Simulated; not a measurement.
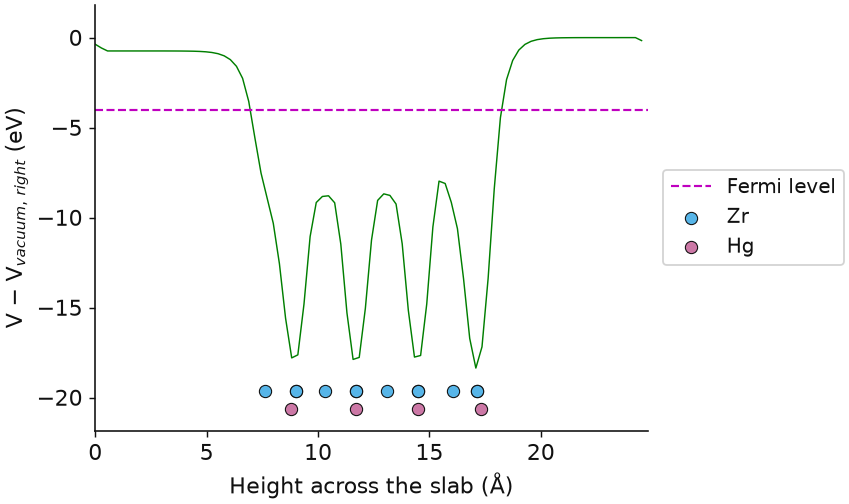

Plane-averaged electrostatic potential energy of an electron across the slab; circles at the bottom mark the heights of the atoms (positions after relaxation).

The input:

```
crystal:
  lattice:
    - [5.5985878289, 0.0, 0.0]
    - [0.0, 5.5985878289, 0.0]
    - [0.0, 0.0, 24.7975287005]
  atoms:
    - { symbol: Zr, position: [0.0, 0.5, 0.3024494937] }
    - { symbol: Zr, position: [0.25, 0.0, 0.3588924955] }
    - { symbol: Zr, position: [0.75, 0.0, 0.3588924955] }
    - { symbol: Hg, position: [0.5, 0.5, 0.3588924955] }
    - { symbol: Zr, position: [0.0, 0.5, 0.4153354973] }
    - { symbol: Zr, position: [0.5, 0.25, 0.4717784991] }
    - { symbol: Zr, position: [0.5, 0.75, 0.4717784991] }
    - { symbol: Hg, position: [0.0, 0.0, 0.4717784991] }
    - { symbol: Zr, position: [0.0, 0.5, 0.5282215009] }
    - { symbol: Zr, position: [0.25, 0.0, 0.5846645027] }
    - { symbol: Zr, position: [0.75, 0.0, 0.5846645027] }
    - { symbol: Hg, position: [0.5, 0.5, 0.5846645027] }
    - { symbol: Zr, position: [0.0, 0.5, 0.6411075045] }
    - { symbol: Zr, position: [0.5, 0.25, 0.6975505063] }
    - { symbol: Zr, position: [0.5, 0.75, 0.6975505063] }
    - { symbol: Hg, position: [0.0, 0.0, 0.6975505063] }
basis:
  ecutwfc: 420
kpoints:
  mp_grid: { grid: [6, 6, 1] }
hamiltonian:
  xc: pbe
scf:
  occupations: { method: gaussian, width: 0.1 }
output:
  forces: true
  eigenvalues: true
  write_density: true
  write_potential: true
  elf: true
  volumetric_format: npy
relax:
  adjacent_minimum: "off"
  f_tol: 0.02
  max_steps: 60
efield:
  axis: 3
  dipole_correction: true
  ramp_width: 0.04
```

Launched with:
```bash
dft run input.yaml --threads 4 --pin off --max-ram 7168MiB --backend cpu --events-out ev --progress --plain --runs-dir out
```

Read off the work function of each face.

The work function is 4.01 eV at the right face and 3.27 eV at the left.

How thick are slab and vacuum?

The outermost atoms are 9.7 Å apart, which leaves 15.1 Å of vacuum in a cell 24.8 Å high.

Do the two faces differ, and what does that say about the slab's dipole?

The vacuum level is 0.74 eV higher at the right than at the left, so the slab carries a dipole along its normal; the ramp in the vacuum, at or near the edge of the plot, is the dipole correction that keeps each side flat.

Spin-orbit coupling is left out, which matters for Hg.

Cost: the PBE relaxation behind this (16 atoms in its input) took 6.2 min (wall time) on 4 threads of Arm Neoverse V1, with a peak memory of 2.8 GiB. The host was shared, and the program was a development build.
